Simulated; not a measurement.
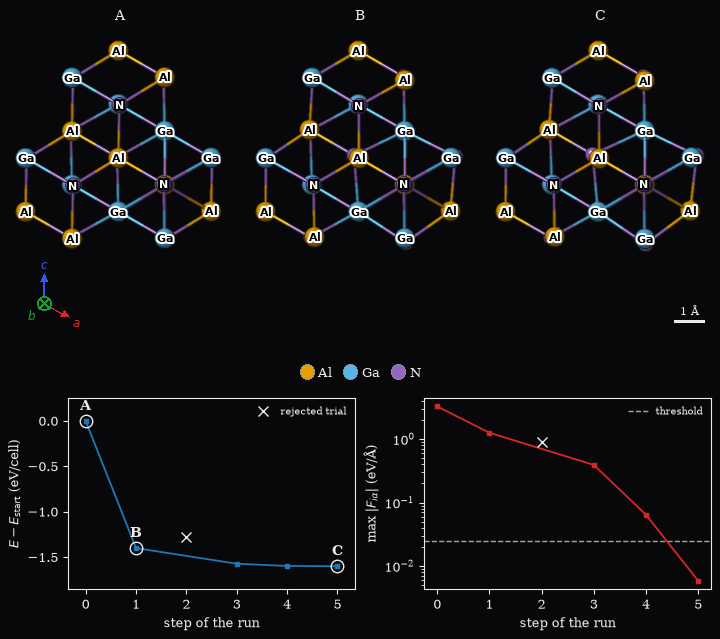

Frames of a relaxation of a defect cell of composition Al$_{8}$Ga$_{8}$N$_{17}$, marked on the history of the run. The picture is a ball-and-stick view of the atoms within 4.2 Å of the atom that moves most (axes of the cell of the calculation (origin shifted)), seen along the b axis.

Case: N interstitial, charge +0, atoms relaxed at the host's cell.

All numbers below come from DFT PBE, scalar-relativistic, plane waves, PAW.

Input file:
```yaml
crystal:
  lattice:
    - [-6.3365469572, 0.0, -4.4631407452]
    - [6.3365469572, 0.0, -4.4631407452]
    - [0.0, -6.3365469572, 4.4631407452]
  atoms:
    - { symbol: Al, position: [1.0, 0.75, 0.25] }
    - { symbol: Al, position: [0.25, 0.0, 0.75] }
    - { symbol: Al, position: [0.25, 0.5, 0.25] }
    - { symbol: Al, position: [0.75, 0.0, 0.25] }
    - { symbol: Al, position: [1.0, 0.25, 0.75], spin: 0.091 }
    - { symbol: Al, position: [0.5, 0.75, 0.75], spin: 0.091 }
    - { symbol: Al, position: [0.5, 0.25, 0.25] }
    - { symbol: Al, position: [0.75, 0.5, 0.75] }
    - { symbol: Ga, position: [0.75, 0.75, 0.5], spin: 0.091 }
    - { symbol: Ga, position: [0.0, 0.0, 0.0], spin: 0.091 }
    - { symbol: Ga, position: [0.0, 0.5, 0.5] }
    - { symbol: Ga, position: [0.5, 0.0, 0.5], spin: 0.091 }
    - { symbol: Ga, position: [0.75, 0.25, 0.0], spin: 0.091 }
    - { symbol: Ga, position: [0.25, 0.75, 0.0] }
    - { symbol: Ga, position: [0.25, 0.25, 0.5] }
    - { symbol: Ga, position: [0.5, 0.5, 0.0] }
    - { symbol: "N", position: [0.0058625417, 0.7558625417, 0.5] }
    - { symbol: "N", position: [0.2558625417, 0.0058625417, 0.0] }
    - { symbol: "N", position: [0.2558625417, 0.5058625417, 0.5] }
    - { symbol: "N", position: [0.7558625417, 0.0058625417, 0.5], spin: 0.091 }
    - { symbol: "N", position: [0.0058625417, 0.2558625417, 0.0], spin: 0.091 }
    - { symbol: "N", position: [0.5058625417, 0.7558625417, 0.0] }
    - { symbol: "N", position: [0.5058625417, 0.2558625417, 0.5] }
    - { symbol: "N", position: [0.7558625417, 0.5058625417, 0.0] }
    - { symbol: "N", position: [0.9941374583, 0.9941374583, 0.25] }
    - { symbol: "N", position: [0.2441374583, 0.2441374583, 0.75] }
    - { symbol: "N", position: [0.2441374583, 0.7441374583, 0.25] }
    - { symbol: "N", position: [0.7441374583, 0.2441374583, 0.25] }
    - { symbol: "N", position: [0.9941374583, 0.4941374583, 0.75] }
    - { symbol: "N", position: [0.4941374583, 0.9941374583, 0.75], spin: 0.091 }
    - { symbol: "N", position: [0.4941374583, 0.4941374583, 0.25] }
    - { symbol: "N", position: [0.7441374583, 0.7441374583, 0.75], spin: 0.091 }
    - { symbol: "N", position: [0.75, 0.0, 0.75], spin: 0.091 }
  host:
    lattice:
      - [3.1682734786, 0.0, 0.0]
      - [0.0, 3.1682734786, 0.0]
      - [0.0, 0.0, 4.4631407452]
    atoms:
      - { symbol: Al, position: [0.5, 0.5, 0.5] }
      - { symbol: Ga, position: [0.0, 0.0, 0.0] }
      - { symbol: "N", position: [0.5, 0.0, 0.7382749166] }
      - { symbol: "N", position: [0.0, 0.5, 0.2617250834] }
basis:
  ecutwfc: 420
  xc_grid: 2
kpoints:
  mp_grid: { grid: [2, 2, 2], shift: [0.5, 0.5, 0.5] }
hamiltonian:
  xc: pbe
scf:
  occupations: { method: gaussian, width: 0.01 }
output:
  forces: true
  stress: false
  eigenvalues: true
  populations: true
  charged_corrections:
    defect_position: [0.75, 0.0, 0.75]
    epsilon: [[9.6244, 0.0, 0.0], [0.0, 9.6244, 0.0], [0.0, 0.0, 9.6691]]
  write_density: true
  write_potential: true
  elf: true
  volumetric_format: npy
magnetization:
  spin_polarized: true
relax:
  adjacent_minimum: "off"
  f_tol: 0.025
  max_steps: 45
```

Launched with:
```bash
dft run input.yaml --threads 4 --pin off --max-ram 6144MiB --backend cpu --events-out ev --progress --plain --runs-dir out
```

What happens along the run?

The energy falls by 1.599 eV per cell of the calculation in 4 accepted moves (5 points after the start). Largest force component: 3.3 eV/Å at the start, 0.0059 eV/Å at the end. The line search rejected the trial step at point 2 of the run, counted from 0. The largest moves, 0.19 Å, are those of N20, N21, N30 and N32. N30 goes along −a. Largest moves by element: N 0.19 Å, Al 0.12 Å, Ga 0.02 Å. The cell stays as it was. Among the contacts that change: Ga10–N21 1.968 → 2.046 Å, Al2–N30 1.908 → 1.838 Å, Al5–N20 1.908 → 1.971 Å, Al5–N33 2.232 → 2.189 Å. Bond angles that change, for instance: N30–Al6–N32 112.3° → 124.3°, N20–Ga12–N30 110.6° → 119.7°, Al5–N20–Ga9 109.3° → 103.1°. The run took 100 s on 4 threads of Arm Neoverse V1, with other jobs on the host, peak memory 1.3 GiB. From step 0 to 1: N atoms move most (0.13 Å), energy −1.400 eV per cell of the calculation. From step 1 to 5: N atoms move most (0.06 Å), energy −0.199 eV per cell of the calculation.

```json
{"step": "0", "E − E(0), meV/atom": "0.00", "largest force component, eV/Å": "3.2704", "note": ""}
{"step": "1", "E − E(0), meV/atom": "-42.42", "largest force component, eV/Å": "1.2603", "note": ""}
{"step": "2", "E − E(0), meV/atom": "-38.54", "largest force component, eV/Å": "0.9170", "note": "rejected"}
{"step": "3", "E − E(0), meV/atom": "-47.63", "largest force component, eV/Å": "0.3928", "note": ""}
{"step": "4", "E − E(0), meV/atom": "-48.38", "largest force component, eV/Å": "0.0643", "note": ""}
{"step": "5", "E − E(0), meV/atom": "-48.46", "largest force component, eV/Å": "0.0059", "note": ""}
```

Limits of the set-up: the periodic images lie only 7.8 Å apart, so the values are limited by the cell's size.
